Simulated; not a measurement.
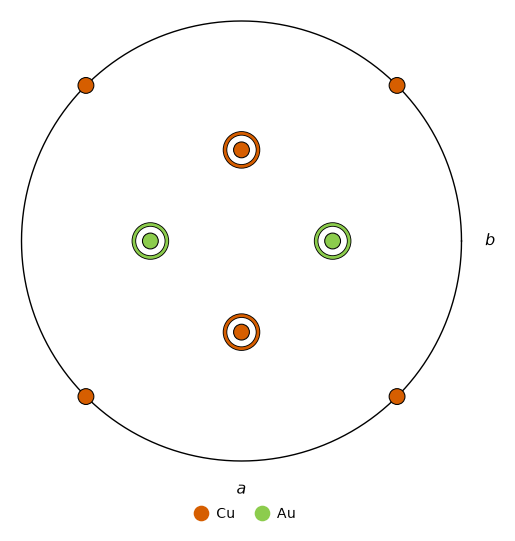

Directions from one copper atom at (0, 1/2, 1/2) to its bonded neighbours, in stereographic projection down c (filled: above the plane of the page or in it, open: below). Crystal: Cu3Au, coordinates from a relaxation with the program, DFT PBE, scalar-relativistic, plane waves, PAW. Geometry calculated from the standardised cell; symmetry tolerance 0.002 Å.

Neighbours are counted up to 2.99 Å for Cu, 2.99 Å for Au.

```
Cu Au
1.0
     3.78028    0.00000    0.00000
     0.00000    3.78028    0.00000
     0.00000    0.00000    3.78028
Cu Au
3 1
Direct
  0.00000 0.50000 0.50000
  0.50000 0.00000 0.50000
  0.50000 0.50000 0.00000
  0.00000 0.00000 0.00000
```

Question: How many neighbours are there, and at what angles?

Answer: 12: 8 Cu at 2.67 Å, 4 Au at 2.67 Å. Angles between bonds: 60° (24×), 90° (12×), 120° (24×), 180° (6×).

Question: What is the site's symmetry in the crystal?

Answer: Point group 4/mmm (D4h), order 16: one fourfold axis, four twofold axes, five mirror planes, an inversion centre. In Pm-3m, No. 221 this is Wyckoff position 3c.

Timing: a run of the PBE cell relaxation behind this (4 atoms in its input) took 50 s of wall time on one thread of Arm Neoverse V1. Command: `dft run input.yaml --threads 1 --pin off --max-ram 2560MiB --backend cpu --events-out ev --progress --plain --runs-dir out`. The host was shared, and the program was a development build.
